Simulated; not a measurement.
Consider Ag.

Input file:

```
crystal:
  lattice:
    - [2.8674622168, 0.0, 0.0]
    - [-1.4337311084, 2.4832951241, 0.0]
    - [0.5619048286, 0.0, 9.3650804768]
  atoms:
    - { symbol: Ag, position: [0.0, 0.0, 0.0] }
    - { symbol: Ag, position: [0.0, 0.0, 0.5] }
    - { symbol: Ag, position: [0.3317548755, 0.6635097511, 0.25] }
    - { symbol: Ag, position: [0.6682451245, 0.3364902489, 0.75] }
basis:
  ecutwfc: 420
kpoints:
  mp_grid: { grid: [24, 24, 6] }
hamiltonian:
  xc: pbesol
scf:
  occupations: { method: gaussian, width: 0.1 }
output:
  forces: true
  stress: true
  eigenvalues: true
  write_density: true
  write_potential: true
  elf: true
  volumetric_format: npy
relax:
  adjacent_minimum: "off"
  f_tol: 0.008
  max_steps: 40
```

Command:

```sh
dft run input.yaml --threads 1 --pin off --max-ram 2560MiB --backend cpu --events-out ev --progress --plain --runs-dir out
```

Below, planes, directions and counts refer to the conventional cell (a = 2.87 Å, b = 4.97 Å, c = 9.38 Å, α = 90.00°, β = 93.43°, γ = 90.00°).

The fields are those of the run's last geometry, not of the input's.

Space group C2/c; a cell that goes back to a database of computed crystals (as listed there, or changed since), not necessarily the ambient phase.

Method: DFT PBEsol, scalar-relativistic, plane waves, PAW.

**Predict the valence pseudo-density and electron localisation function between the atoms.**

Ag–Ag (2.86 Å): the density is about 0.23 e/Å³ at the midpoint; the ELF is about 0.15 at the midpoint (no shared electron pair shows on this line).

**Does the calculation give a band gap?**

It is metallic or semimetallic at this level of theory: no gap opens.

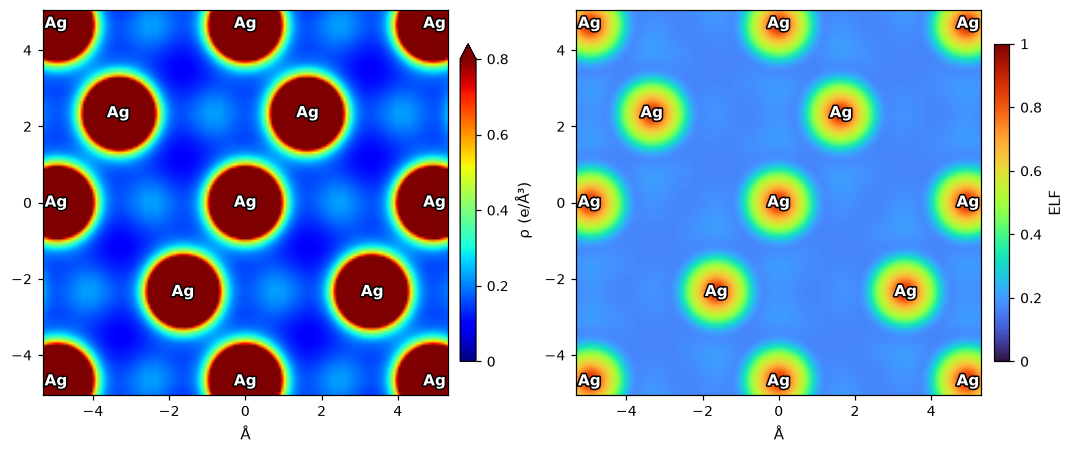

Computed valence pseudo-density and electron localisation function on the (100) plane of the conventional cell, in this order. 

Core electrons are frozen (PAW), and the valence fields are smoothed inside the atomic spheres.

Cost: a run of the PBEsol relaxation behind this (4 atoms in its input) needed 2.8 min of wall time on one thread of Intel Xeon Platinum 8488C (Sapphire Rapids), with a peak memory of 1.8 GiB. The host was shared with other jobs. The program was a development build.
